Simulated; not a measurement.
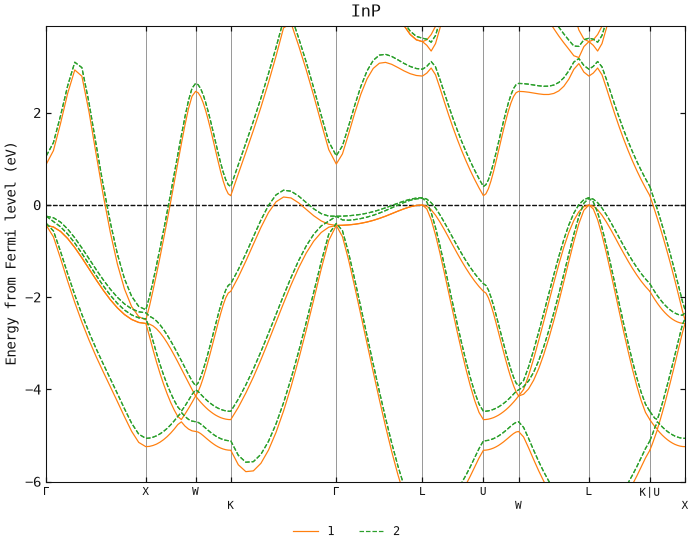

Band structures of rocksalt InP, space group Fm-3m (No. 225), 2 atoms in the primitive cell (cubic a = 5.538 Å), by two methods on the same cell. Each is counted from its own Fermi level.

### Which curve is which? The methods: r2SCAN, r2SCAN+SOC.

1 is r2SCAN; 2 is r2SCAN+SOC. r2SCAN gives a metal and r2SCAN+SOC gives a metal. Spin-orbit coupling splits levels that are degenerate without it.

Settings. r2SCAN: built-in PAW, no spin polarisation, no spin-orbit coupling, 8×8×8 k mesh, 500 eV cutoff, Fermi-Dirac smearing of 0.05 eV. r2SCAN+SOC: built-in PAW, spin-orbit coupling, no magnetisation, 6×6×6 k mesh, 500 eV cutoff, Fermi-Dirac smearing of 0.05 eV.

Bands are joined in order of energy. The PAW data sets were made with another functional. The usual form of InP is zincblende.

Wall-clock times with 2 atoms in the input: r2SCAN band structure, 4.3 s; r2SCAN band structure with spin-orbit coupling, 25 s. They ran on 2 threads of Arm Neoverse V2. Each time covers all that its run computed. The hosts were shared, and the program was a development build.
